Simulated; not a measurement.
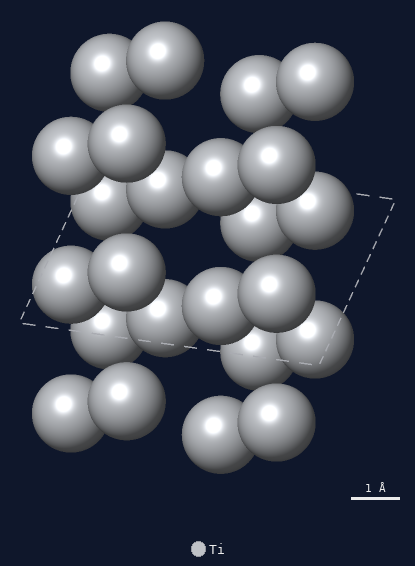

Energy scan for solid Ti (Im-3m), in which the crystal above a cut along the (0 0 1) plane of the conventional cell (between a plane of Ti below and one of Ti above, 1.64 Å apart) is slid rigidly over the whole in-plane cell (a gamma surface). One cut stands in each cell, which starts 9.8 Å high; nothing is relaxed, and the dashed outline marks the cut. The picture shows the perfect crystal around the cut (dashed). A spheres-only model of the layers on both sides of the cut, seen obliquely from above.

Theory: DFT PBEsol, scalar-relativistic, plane waves, PAW. Set-up: plane-wave cutoff 420 eV; k-point mesh 14 × 14 × 5; occupations gaussian; smearing width 0.15 eV; no spin polarisation. Energies (free energies at the smearing named) are counted from the cell as listed in its source, which wasn't relaxed.

```xyz
6
Lattice="-3.2820 0.0000 0.0000 0.0000 -3.2820 0.0000 0.0000 0.0000 9.8460" Properties=species:S:1:pos:R:3 pbc="T T T"
Ti   -1.6410   -1.6410    1.6410
Ti    0.0000    0.0000    0.0000
Ti   -1.6410   -1.6410    4.9230
Ti    0.0000    0.0000    3.2820
Ti   -1.6410   -1.6410    8.2050
Ti    0.0000    0.0000    6.5640
```

Question: Predict the energy profile on a grid with rows 0.000, 0.167, 0.333, 0.500, 0.667, 0.833, 1.000 and columns 0.000, 0.167, 0.333, 0.500, 0.667, 0.833, 1.000 (slip along a₁ (fraction); slip along a₂ (fraction)).

Answer: Rows: slip along a₁ (fraction); columns: slip along a₂ (fraction); values in mJ/m².

|  | 0.000 | 0.167 | 0.333 | 0.500 | 0.667 | 0.833 | 1.000 |
| --- | --- | --- | --- | --- | --- | --- | --- |
| 0.000 | 0 | 355 | 1139 | 1588 | 1139 | 355 | 0 |
| 0.167 | 355 | 590 | 1428 | 2091 | 1428 | 590 | 355 |
| 0.333 | 1139 | 1428 | 2725 | 4062 | 2725 | 1428 | 1139 |
| 0.500 | 1588 | 2091 | 4062 | 6142 | 4062 | 2091 | 1588 |
| 0.667 | 1139 | 1428 | 2725 | 4062 | 2725 | 1428 | 1139 |
| 0.833 | 355 | 590 | 1428 | 2091 | 1428 | 590 | 355 |
| 1.000 | 0 | 355 | 1139 | 1588 | 1139 | 355 | 0 |

The corners are the perfect crystal. The highest computed fault energy is 6142 mJ/m² at (0.50, 0.50), and the lowest away from the corners 355 mJ/m² at (0.00, 0.17). Relaxation across the fault would lower these values.

As a map, interpolated between the computed points (dots):

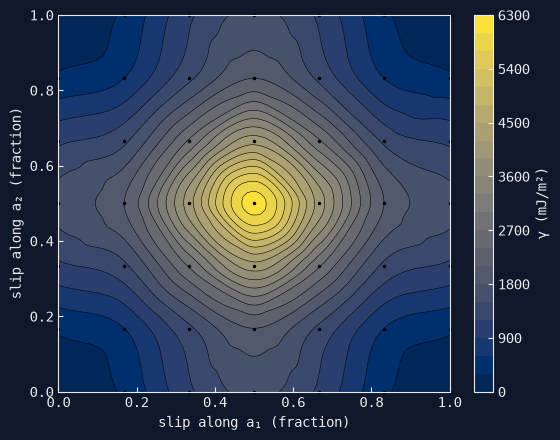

Timing: 10 of the runs behind this (PBEsol single point; inputs of 6 atoms) took 6.9 to 37 s of wall time each (median 20 s), on 2 threads of Intel Xeon 6975P-C (Granite Rapids). Launch command: `dft run input.yaml --threads 2 --pin off --max-ram 5120MiB --backend cpu --events-out ev --progress --plain --runs-dir out`. The hosts were shared with other jobs. The program was a development build.
